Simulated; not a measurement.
CoGe: geometry relaxation (part 2 of 2)

The same run, continued: CoGe (P2₁3, 8 atoms in the cell); DFT PBE, scalar-relativistic, plane waves, PAW, no spin polarisation; cutoff 420 eV, 8×8×8 k-mesh, Gaussian smearing of 0.1 eV. The structure derives from a Materials Project entry.

Geometry of the input (Å; fractional positions):
```
4.5795  0.0000  0.0000
0.0000  4.5795  0.0000
0.0000  0.0000  4.5795
Co 0.1368  0.1368  0.1368
Co 0.3632  0.8632  0.6368
Co 0.6368  0.3632  0.8632
Co 0.8632  0.6368  0.3632
Ge 0.8398  0.8398  0.8398
Ge 0.6602  0.1602  0.3398
Ge 0.3398  0.6602  0.1602
Ge 0.1602  0.3398  0.6602
```

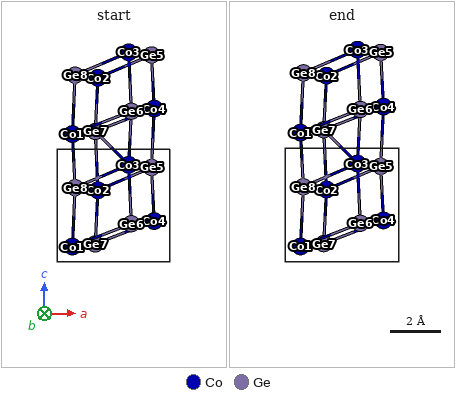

Figure 1. Before (left) and after (right) the relaxation, at one scale (ball-and-stick view of the cell of the calculation, repeated 1 × 1 × 2, along the b axis). Over 4 geometry steps the energy falls by 8.6 meV per atom. Largest force component: 0.056 eV/Å at the start, under 0.0001 eV/Å at the end. Pressure: 6.79 GPa at the start and 0.03 GPa at the end. The largest moves relative to the cell, 0.008 Å, are those of Co1, Co2, Co3 and Co4. By element the largest moves are Co 0.008 Å, Ge 0.003 Å. The drawn cell changes as follows: a = b = c 4.579 → 4.635 Å (+1.2 %); the volume changes by +3.7 %. Among the contacts that change: Co1–Ge6 2.573 → 2.612 Å, Co1–Ge5 2.356 → 2.379 Å. The space group stays P2_13 (No. 198). A last SCF at the same geometry on a re-selected plane-wave basis shifts the energy by −0.3 meV per atom. (Atoms are counted from 1 in the order of the input.)

```
basis re-selected at this cell: Δ(F+E_penalty+E_count) = -2.359e-3 eV, ΔP = +0.028 GPa vs the last step (what re-selecting the basis moved, of the pressure what is left beyond the Pulay correction that the steps carried, after the strain that the cell walked since its last selection, with what the two solves' SCF thresholds leave and, on support functions, any second-order correction that the steps lacked; it is no measure of the basis error at this ecutwfc). This SCF's stress stands 3.20e-2 GPa from its target on what of the cell is left free (relax.cell.stress_tol is 5.00e-2 GPa) and its largest allowed force component is 7.25e-5 eV/Å (relax.f_tol is 5.00e-3 eV/Å): within both
SCF converged after 7 iterations
Free energy (F): -37686.088743 eV
Harris-Foulkes:  -37686.088743 eV  (|F-HF|=1.46e-11)
Internal energy: -37686.077887 eV  (E = F + TS)
E sigma→0 (E₀):  -37686.083315 eV
Entropy (-TS):   -0.010856 eV (-1.357 meV/atom)
Fermi energy:    17.077254 eV
--- Per-component energies (eV) ---
  E_band       = -1202.091406
  E_kinetic    = 2274.806154
  E_local      = -19640.401589  (includes V_loc(G=0)·N_el)
  E_nonlocal   = 3514.364621
  E_hartree    = 8485.183942
  E_xc         = -942.338802
  E_vxc        = -1085.279978  (∫ρ·V_xc dr)
  E_paw        = -14157.233531  (= ΣΔE_a)
  E_vpaw       = -3235.948816  (= ΣTr[D̂ρ^β])
  E_aug_tail   = 0.001543  (compensation charges beyond the density's cutoff)
  E_ewald      = -17220.460225
  E_smearing   = -0.010856  (= −TS)
  E_closure    = 0.000000  (closes the sum)
  Σ components = -37686.088743   (vs F -37686.088743, Δ=0.00e0)
--- Forces (eV/Å), atoms counted from 1 ---
  atom   1  Co    -0.00007254    -0.00007254    -0.00007254
  atom   2  Co     0.00007254     0.00007254    -0.00007254
  atom   3  Co    -0.00007254     0.00007254     0.00007254
  atom   4  Co     0.00007254    -0.00007254     0.00007254
  atom   5  Ge     0.00002560     0.00002560     0.00002560
  atom   6  Ge    -0.00002560    -0.00002560     0.00002560
  atom   7  Ge     0.00002560    -0.00002560    -0.00002560
  atom   8  Ge    -0.00002560     0.00002560    -0.00002560
  max |Σ_I F_I| component: 7.63e-17 eV/Å
--- Stress (GPa, compression-positive) ---
        0.031998      -0.000000      -0.000000
       -0.000000       0.031998      -0.000000
       -0.000000      -0.000000       0.031998
  P = ⅓ Tr σ = 0.0320 GPa (0.320 kbar)
--- Band table (eV; the first three rows and the last of 45) ---
  k-point 0: bands = ["-77.5479", "-77.5416", "-77.5416", "-77.5416", "-40.9200", "-40.9200", "-40.9200", "-40.8949", "-40.8657", "-40.8657", "-40.8657", "-40.8428", "-40.8428", "-40.8336", "-40.8336", "-40.8336", "-7.7478", "-7.7478", "-7.7478", "-7.7083", "-7.7083", "-7.7083", "-7.6850", "-7.6850", "-7.6850", "-7.6594", "-7.6594", "-7.6557", "-7.6323", "-7.6323", "-7.6323", "-7.6240", "-7.6240", "-7.6042", "-7.6042", "-7.6042", "3.4629", "8.5399", "8.5399", "8.5399", "11.9800", "11.9800", "11.9800", "13.7529", "13.7529", "13.7529", "14.1701", "14.4124", "14.4124", "14.6883", "14.6883", "14.6883", "15.1816", "15.1816", "15.1816", "16.3470", "16.3470", "16.3470", "16.4189", "16.4189", "17.0046", "17.0046", "17.0046", "18.8439", "18.8439", "18.8439", "19.8187", "19.8187", "20.4738", "20.4738", "20.4738", "21.7130", "23.1682", "23.1682", "23.1682"]
  k-point 1: bands = ["-77.5478", "-77.5423", "-77.5415", "-77.5411", "-40.9223", "-40.9204", "-40.9169", "-40.8956", "-40.8693", "-40.8666", "-40.8611", "-40.8426", "-40.8419", "-40.8345", "-40.8343", "-40.8330", "-7.7490", "-7.7470", "-7.7470", "-7.7103", "-7.7073", "-7.7032", "-7.6903", "-7.6872", "-7.6778", "-7.6627", "-7.6600", "-7.6523", "-7.6390", "-7.6367", "-7.6284", "-7.6270", "-7.6223", "-7.6097", "-7.6006", "-7.5977", "3.5697", "7.7907", "8.6115", "9.0888", "11.5306", "12.0499", "12.6094", "13.1218", "13.4900", "14.1351", "14.3156", "14.4116", "14.5271", "14.6696", "14.7236", "14.7276", "15.0826", "15.1516", "15.3316", "16.2393", "16.2400", "16.3946", "16.4224", "16.5017", "16.8759", "16.9726", "17.2546", "18.4119", "18.6540", "19.0122", "19.2888", "19.9648", "20.6221", "20.6530", "20.7124", "22.2693", "22.4459", "23.6130", "24.2350"]
  k-point 2: bands = ["-77.5473", "-77.5433", "-77.5414", "-77.5408", "-40.9236", "-40.9212", "-40.9130", "-40.8976", "-40.8717", "-40.8687", "-40.8559", "-40.8421", "-40.8398", "-40.8363", "-40.8358", "-40.8331", "-7.7495", "-7.7453", "-7.7450", "-7.7166", "-7.7012", "-7.6995", "-7.6899", "-7.6877", "-7.6717", "-7.6700", "-7.6618", "-7.6473", "-7.6465", "-7.6414", "-7.6329", "-7.6274", "-7.6225", "-7.6148", "-7.5937", "-7.5913", "3.8873", "6.8866", "8.8177", "9.4685", "11.3681", "12.2172", "12.5520", "12.9838", "13.2380", "13.9367", "14.4737", "14.4997", "14.6807", "14.7318", "14.7762", "14.8142", "15.0407", "15.1866", "15.4058", "16.0068", "16.1844", "16.3332", "16.4354", "16.5502", "16.7904", "16.8842", "17.7745", "18.1087", "18.3626", "18.6498", "18.9053", "20.2383", "20.8571", "20.9018", "21.3358", "22.3105", "22.5466", "23.7772", "24.3812"]
  k-point 44: bands = ["-77.5431", "-77.5431", "-77.5431", "-77.5431", "-40.9153", "-40.9153", "-40.9153", "-40.9153", "-40.8616", "-40.8616", "-40.8616", "-40.8616", "-40.8329", "-40.8329", "-40.8329", "-40.8329", "-7.7217", "-7.7217", "-7.7217", "-7.7217", "-7.7182", "-7.7182", "-7.7182", "-7.7182", "-7.6510", "-7.6510", "-7.6510", "-7.6510", "-7.6417", "-7.6417", "-7.6417", "-7.6417", "-7.6077", "-7.6077", "-7.6077", "-7.6077", "7.2859", "7.2859", "7.2859", "7.2859", "10.5459", "10.5459", "10.5459", "10.5459", "14.6264", "14.6264", "14.6264", "14.6264", "14.6355", "14.6355", "14.6355", "14.6355", "15.9748", "15.9748", "15.9748", "15.9748", "16.1203", "16.1203", "16.1203", "16.1203", "16.8671", "16.8671", "16.8671", "16.8671", "21.4658", "21.4658", "21.4658", "21.4658", "22.4709", "22.4709", "22.4709", "22.4709", "25.3122", "25.3122", "25.3122"]
--- Relaxed structure (5 steps of the walk, 5 accepted, 1 SCFs on fresh bases) ---
  F+E_penalty+E_count = -37686.08874345 eV   max|allowed force component| = 7.254e-5 eV/Å   (the final SCF, on the basis selected at the relaxed cell)
  cell:  # Å, volume = 99.5951 Å³
    - [4.635315405861403, -2.0543252740130515e-33, 1.6691392851356043e-33]
    - [-2.5679065925163142e-33, 4.635315405861403, 5.135813185032629e-34]
    - [1.2197556314452493e-33, 5.135813185032629e-34, 4.635315405861403]
  atoms:
    - { symbol: Co, position: [0.13579122907760757, 0.13579122907760757, 0.13579122907760757] }
    - { symbol: Co, position: [0.36420877092239246, 0.8642087709223925, 0.6357912290776077] }
    - { symbol: Co, position: [0.6357912290776077, 0.36420877092239246, 0.8642087709223925] }
    - { symbol: Co, position: [0.8642087709223925, 0.6357912290776077, 0.36420877092239246] }
    - { symbol: Ge, position: [0.8394235157773711, 0.8394235157773711, 0.8394235157773711] }
    - { symbol: Ge, position: [0.6605764842226289, 0.16057648422262907, 0.33942351577737095] }
    - { symbol: Ge, position: [0.33942351577737095, 0.6605764842226289, 0.16057648422262907] }
    - { symbol: Ge, position: [0.16057648422262907, 0.33942351577737095, 0.6605764842226289] }
```

### Trajectory as extended XYZ (Å, eV, eV/Å), 6 frames, from step=1 to step=6
```
8
Lattice="4.5795 0.0000 0.0000 0.0000 4.5795 0.0000 0.0000 0.0000 4.5795" Properties=species:S:1:pos:R:3:forces:R:3 step=1 energy=-37686.01747 pressure_GPa=6.79
Co    0.6266    0.6266    0.6266    0.0558   0.0558   0.0558
Co    1.6631    3.9529    2.9163   -0.0558  -0.0558   0.0558
Co    2.9163    1.6631    3.9529    0.0558  -0.0558  -0.0558
Co    3.9529    2.9163    1.6631   -0.0558   0.0558  -0.0558
Ge    3.8459    3.8459    3.8459    0.0206   0.0206   0.0206
Ge    3.0233    0.7336    1.5561   -0.0206  -0.0206   0.0206
Ge    1.5561    3.0233    0.7336    0.0206  -0.0206  -0.0206
Ge    0.7336    1.5561    3.0233   -0.0206   0.0206  -0.0206
8
Lattice="4.6173 0.0000 0.0000 0.0000 4.6173 0.0000 0.0000 0.0000 4.6173" Properties=species:S:1:pos:R:3:forces:R:3 step=2 energy=-37686.08013 pressure_GPa=2.01
Co    0.6298    0.6298    0.6298    0.0114   0.0114   0.0114
Co    1.6788    3.9875    2.9385   -0.0114  -0.0114   0.0114
Co    2.9385    1.6788    3.9875    0.0114  -0.0114  -0.0114
Co    3.9875    2.9385    1.6788   -0.0114   0.0114  -0.0114
Ge    3.8763    3.8763    3.8763    0.0109   0.0109   0.0109
Ge    3.0497    0.7411    1.5676   -0.0109  -0.0109   0.0109
Ge    1.5676    3.0497    0.7411    0.0109  -0.0109  -0.0109
Ge    0.7411    1.5676    3.0497   -0.0109   0.0109  -0.0109
8
Lattice="4.6338 0.0000 0.0000 0.0000 4.6338 0.0000 0.0000 0.0000 4.6338" Properties=species:S:1:pos:R:3:forces:R:3 step=3 energy=-37686.08636 pressure_GPa=0.12
Co    0.6308    0.6308    0.6308   -0.0050  -0.0050  -0.0050
Co    1.6861    4.0030    2.9477    0.0050   0.0050  -0.0050
Co    2.9477    1.6861    4.0030   -0.0050   0.0050   0.0050
Co    4.0030    2.9477    1.6861    0.0050  -0.0050   0.0050
Ge    3.8898    3.8898    3.8898    0.0025   0.0025   0.0025
Ge    3.0609    0.7440    1.5729   -0.0025  -0.0025   0.0025
Ge    1.5729    3.0609    0.7440    0.0025  -0.0025  -0.0025
Ge    0.7440    1.5729    3.0609   -0.0025   0.0025  -0.0025
8
Lattice="4.6348 0.0000 0.0000 0.0000 4.6348 0.0000 0.0000 0.0000 4.6348" Properties=species:S:1:pos:R:3:forces:R:3 step=4 energy=-37686.08638 pressure_GPa=0.10
Co    0.6288    0.6288    0.6288    0.0032   0.0032   0.0032
Co    1.6886    4.0060    2.9461   -0.0032  -0.0032   0.0032
Co    2.9461    1.6886    4.0060    0.0032  -0.0032  -0.0032
Co    4.0060    2.9461    1.6886   -0.0032   0.0032  -0.0032
Ge    3.8903    3.8903    3.8903    0.0023   0.0023   0.0023
Ge    3.0618    0.7445    1.5729   -0.0023  -0.0023   0.0023
Ge    1.5729    3.0618    0.7445    0.0023  -0.0023  -0.0023
Ge    0.7445    1.5729    3.0618   -0.0023   0.0023  -0.0023
8
Lattice="4.6353 0.0000 0.0000 0.0000 4.6353 0.0000 0.0000 0.0000 4.6353" Properties=species:S:1:pos:R:3:forces:R:3 step=5 energy=-37686.08638 pressure_GPa=0.00
Co    0.6294    0.6294    0.6294    0.0000   0.0000   0.0000
Co    1.6882    4.0059    2.9471    0.0000   0.0000   0.0000
Co    2.9471    1.6882    4.0059    0.0000   0.0000   0.0000
Co    4.0059    2.9471    1.6882    0.0000   0.0000   0.0000
Ge    3.8910    3.8910    3.8910    0.0001   0.0001   0.0001
Ge    3.0620    0.7443    1.5733   -0.0001  -0.0001   0.0001
Ge    1.5733    3.0620    0.7443    0.0001  -0.0001  -0.0001
Ge    0.7443    1.5733    3.0620   -0.0001   0.0001  -0.0001
8
Lattice="4.6353 0.0000 0.0000 0.0000 4.6353 0.0000 0.0000 0.0000 4.6353" Properties=species:S:1:pos:R:3:forces:R:3 step=6 energy=-37686.08874 pressure_GPa=0.03
Co    0.6294    0.6294    0.6294   -0.0001  -0.0001  -0.0001
Co    1.6882    4.0059    2.9471    0.0001   0.0001  -0.0001
Co    2.9471    1.6882    4.0059   -0.0001   0.0001   0.0001
Co    4.0059    2.9471    1.6882    0.0001  -0.0001   0.0001
Ge    3.8910    3.8910    3.8910    0.0000   0.0000   0.0000
Ge    3.0620    0.7443    1.5733    0.0000   0.0000   0.0000
Ge    1.5733    3.0620    0.7443    0.0000   0.0000   0.0000
Ge    0.7443    1.5733    3.0620    0.0000   0.0000   0.0000
```

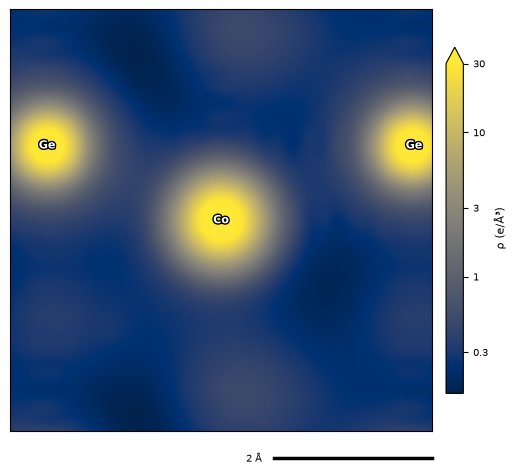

Figure 2. Valence electron density on the (010) plane of the conventional cell. Atoms in the plane: Co and Ge. Co–Ge (2.40 Å): ρ at the midpoint is about 0.44 e/Å³. Co–Ge (2.61 Å): ρ at the midpoint is about 0.32 e/Å³. Away from the nuclei the density in this plane falls to 0.16 e/Å³ at its lowest. The plotted fields are those of the smooth pseudo-waves, so they aren't physical inside the PAW spheres.

A run of the PBE cell relaxation behind this (8 atoms in its input) took 1.8 min (wall time) on 2 threads of Arm Neoverse V2, with a peak memory of 0.56 GiB. Command: `dft run input.yaml --threads 2 --pin off --max-ram 5120MiB --backend cpu --events-out ev --progress --plain --runs-dir out`. The host was shared, so the time is rough. The program was a development build.
